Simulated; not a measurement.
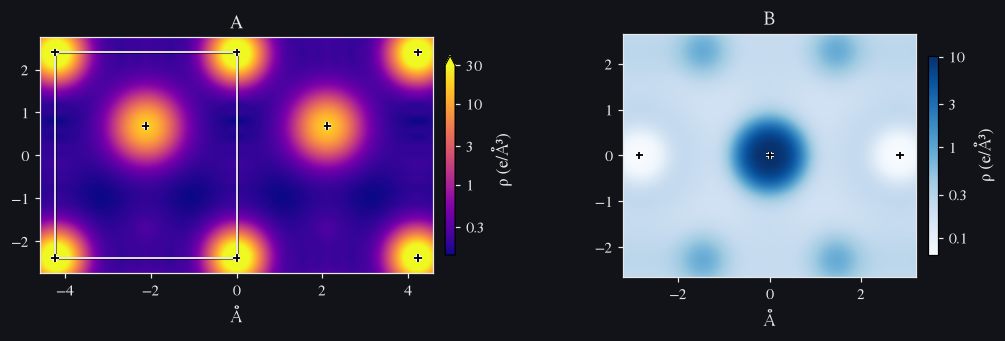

The valence charge density (pseudo) of 2 systems, each on a plane through atoms (crosses mark nuclei in the plane).

Theory: DFT PBEsol, scalar-relativistic, plane waves, PAW.

System 1: Cu₃Sn, the (010) plane of the conventional cell. Space group Pmmn; computed without spin polarisation.

System 2: Ti₃Al, the (100) plane of the conventional cell. Space group P6₃/mmc; computed without spin polarisation.

```
Ti Al
1.0
     5.68780    0.00000    0.00000
    -2.84390    4.92578    0.00000
     0.00000    0.00000    4.60772
Ti Al
6 2
Direct
  0.83031 0.16969 0.25000
  0.66062 0.83031 0.75000
  0.83031 0.66062 0.25000
  0.16969 0.83031 0.75000
  0.33938 0.16969 0.25000
  0.16969 0.33938 0.75000
  0.33333 0.66667 0.25000
  0.66667 0.33333 0.75000
```

**Match each panel to its system.**

Panel A is system 1, Cu₃Sn: the plane holds Cu and Sn. Panel B is system 2, Ti₃Al: the plane holds Ti and Al.

Run times: of two timed runs behind this (inputs of 8 atoms), the shorter needed 40 s of wall time and the longer 2.1 min, on 2 threads of Intel Xeon Platinum 8259CL (Skylake/Cascade Lake) or Intel Xeon at 2.5 GHz (Skylake/Cascade Lake). The hosts were shared, so the times are rough. The program was a development build.
